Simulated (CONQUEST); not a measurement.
# SnS: band-structure run

The run: band-structure run of SnS (4 atoms in the cell). Method and program: Kohn-Sham DFT of a periodic cell, revPBE, PseudoDojo NC PBE, no spin polarisation (CONQUEST 1.3).

The structure derives from an entry of the Crystallography Open Database.

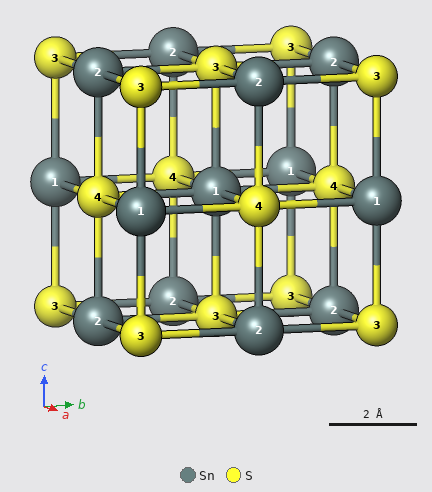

Figure 1. The structure as given in the input (ball-and-stick view of the cell 2 times as large as that of the calculation, set on its symmetry axes, seen slightly off an axis; atoms are numbered from 1 in the order of the input). Near neighbours in the crystal (not all of them lie inside the picture): Sn has 6 S at 2.90 Å; S has 6 Sn at 2.90 Å.

## Input
```
IO.Title SnS
IO.Coordinates coords.dat
IO.FractionalAtomicCoords T
IO.Iprint 2
IO.Iprint_init 1
General.NumberOfSpecies 2
General.PseudopotentialType hamann
General.DistanceUnits A
General.FunctionalType 102
General.DifferentFunctional T
AtomMove.TypeOfRun static
AtomMove.FullStress T
Grid.GridCutoff 80
DM.SolutionMethod diagon
Diag.MPMesh F
Diag.kT 0.00734986
minE.SCTolerance 1e-6
Diag.SmearingType 1
Diag.MPOrder 1
SC.MaxIters 100
minE.SelfConsistent F
General.LoadRho T
Diag.KspaceLines T
Diag.NumKptLines 9
Diag.NumKpts 8
IO.writeDOS T
%block ChemicalSpeciesLabel
1 118.710 Sn
2 32.070 S
%endblock
%block Diag.KpointLines
0.000000 0.000000 0.000000
0.000000 0.500000 0.000000
0.000000 0.500000 0.000000
0.500000 0.500000 0.000000
0.500000 0.500000 0.000000
0.000000 0.000000 0.000000
0.000000 0.000000 0.000000
0.000000 0.000000 0.500000
0.000000 0.000000 0.500000
0.000000 0.500000 0.500000
0.000000 0.500000 0.500000
0.500000 0.500000 0.500000
0.500000 0.500000 0.500000
0.000000 0.000000 0.500000
0.000000 0.500000 0.000000
0.000000 0.500000 0.500000
0.500000 0.500000 0.000000
0.500000 0.500000 0.500000
%endblock
```

Run as:
```bash
Conquest (self-consistent run, then this one in the same folder)
```

## Log
```
Simulation cell dimensions:     4.1012 A  x     4.1012 A  x     5.8000 A

      Atomic coordinates (A )
         Atom         X         Y         Z  Species
            1    0.0000    0.0000    5.4802        1
            2    3.8751    3.8751    0.0000        1
            3    0.0000    0.0000    0.0000        2
            4    3.8751    3.8751    5.4802        2
    Using
        This calculation includes non-local pseudopotentials,
         with a maximum core radius of      7.58370955

    Job title: SnS
    Job to be run: static calculation

    Ground state search:
      Support functions represented with PAO basis
      1:1 PAO to SF mapping
      Non-spin-polarised electrons
      Solving for the K matrix using diagonalisation
      Using order  1 Methfessel-Paxton smearing

    Integration grid size:     32 x   32 x   48

    Integration grid spacing:  0.128 A  x 0.128 A  x 0.121 A

    Number of species:  2
    --------------------------------------------------------
    |   #  mass (au)  Charge (e)  SF Rad (A )  NSF  Label  |
    --------------------------------------------------------
    |   1    118.710      14.000        4.229   14  Sn     |
    |   2     32.070       6.000        3.460    9  S      |
    --------------------------------------------------------

    The functional used will be GGA revPBE98

           radial cut-off to be used is taken to be max PAO cut-off radius for this species:    7.583710

           greatest ang. mom. for making density from PAOs:  2

           radial cut-off to be used is taken to be max PAO cut-off radius for this species:    6.083497

           greatest ang. mom. for making density from PAOs:  2
    Minimum blocs/proc is      768. Maximum blocs/proc is      768
    set_atom_dens: In set_atomic_density, electrons :      40.000000000000
 matrix_size & matrix_size_padH =           46          46

    Screened ion int: energy:    -134.793650968651 Ha

          Harris-Foulkes Energy            :      -179.800003621406006 Ha
          GroundState Energy (kT --> 0)    :      -179.799957457083337 Ha
          Free Energy (E-TS)               :      -179.799934374922003 Ha
          DFT Total Energy                 :      -179.795587089051395 Ha
          Total number of electrons        :        40.000069802824662
      | Number of electrons      =        40.000070
      |* band energy as 2Tr[K.H] =       -26.570663752690756 Ha
      |  screened ion-ion energy =      -134.793650968650667 Ha
      |  Ha correction           =         0.900309776298274 Ha
      |  XC correction           =       -19.335998676362856 Ha
      | GS Energy with kT -> 0   =      -179.799957457083337 Ha
      | Free Energy as E-TS      =      -179.799934374922003 Ha
      |* Harris-Foulkes energy   =      -179.800003621406006 Ha
      |* DFT total energy        =      -179.795587089051395 Ha
      |  estimated accuracy      =        -0.004416532354611 Ha
    get_E_and_F: Change in energy during last step of electronic optimisation:  0.00000E+00

    BIBLIOGRAPHY: Please consider citing the following references in the conquest.bib file

    CONQUEST:         Bowler2002pt, Miyazaki2004, Nakata2020
    Basis:            Bowler2019
    DM:               Bowler:2006xr
    Pseudopotentials: Hamann2013, Bowler2019
    XC functional:    Zhang1998

    Warnings written to file Conquest_warnings; please check
```

## File coords.dat
```
    4.1012193310     0.0000000000     0.0000000000
    0.0000000000     4.1012193310     0.0000000000
    0.0000000000     0.0000000000     5.8000000000
4
  0.0000000000   0.0000000000   0.5000000000 1 T T T
  0.5000000000   0.5000000000   0.0000000000 1 T T T
  0.0000000000   0.0000000000   0.0000000000 2 T T T
  0.5000000000   0.5000000000   0.5000000000 2 T T T
```

## Summary

| quantity | value |
| --- | --- |
| outcome | converged |
| space group (tolerance 0.01 Å) | Fm-3m (225) |
| electrons treated | 40 |
| Fermi energy of the self-consistent step | −3.614 eV |
| gap on the band path | 0.19 eV |
| hardware | 1 thread of Intel Xeon (Sapphire Rapids), 16 GiB of memory available, shared host |
| wall time | 3.6 s |
| peak memory | 0.17 GiB |

Further notes kept with the run: read_and_write: Functional in input file differs to pseudopotential but proceeding: 102 101. Points of doubt noted for this run: output prints bohr positions as angstrom; potential of other functional; small atomic basis.
